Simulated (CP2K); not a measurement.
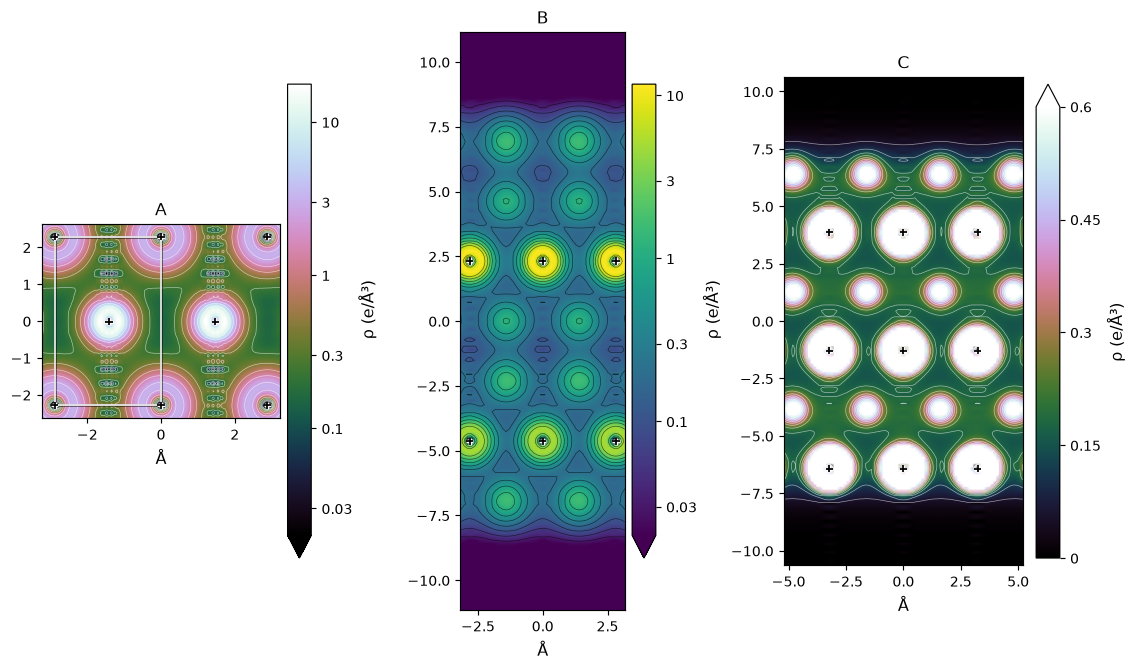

The valence pseudo-density of 3 systems, each on a plane through atoms (crosses mark nuclei in the plane).

Method: CP2K, Kohn-Sham DFT of a periodic cell, PBE, GTH-PBE with UZH-TZVP basis.

System 1: Ag$_{3}$Pd$_{4}$ (slab), the (100) plane of the calculation cell, a cut from vacuum to vacuum. 

```xyz
7
Lattice="2.8239 0.0000 0.0000 -1.4119 2.4456 0.0000 0.0000 0.0000 28.9031" Properties=species:S:1:pos:R:3 pbc="T T T"
Pd    0.0000    1.6304    7.5001
Ag    1.4120    0.8152    9.8172
Pd    0.0000    0.0000   12.1344
Ag    0.0000    1.6304   14.4515
Pd    1.4120    0.8152   16.7687
Ag    0.0000    0.0000   19.0859
Pd    0.0000    1.6304   21.4030
```

System 2: CuAu, the (101) plane of the conventional cell. Space group P1; a structure from a database of computed crystals, not necessarily the ambient phase; changed on purpose from its base cell (atoms moved at random by about 0.05 A); computed pressure about 3 GPa in this cell.

```
CELL_PARAMETERS angstrom
-0.91120 1.21766 2.45289
0.00000 -1.52084 2.45289
3.65953 1.21766 2.45289
ATOMIC_POSITIONS crystal
Au 0.00172 0.98787 0.99809
Cu 0.49926 0.49857 0.50209
```

System 3: Zr (slab), the (010) plane of the calculation cell, a cut from vacuum to vacuum. Not relaxed (largest force component 0.5 eV/Å).

Which map belongs to which system?

Panel A is system 2, CuAu: the plane holds Au and Cu. Cu–Au (2.70 Å): the density is about 0.3 e/Å³ at the midpoint. Panel B is system 1, Ag$_{3}$Pd$_{4}$: the plane holds Ag and Pd. Pd–Pd (2.82 Å): ρ at the midpoint is about 0.28 e/Å³. Panel C is system 3, Zr: the plane holds Zr. Zr–Zr (3.23 Å): ρ is about 0.18 e/Å³ halfway.

Run times: 3 timed runs behind this needed 4 to 16 min of wall time each, on 1 to 2 threads or MPI ranks of various AMD EPYC and Arm Neoverse processors. Among them: PBE single point, 16 min on one thread. Launch command of the longest: `OMP_NUM_THREADS=1 cp2k.psmp -i cuau_scf.inp -o cuau_scf.out`. The hosts were shared with other jobs.
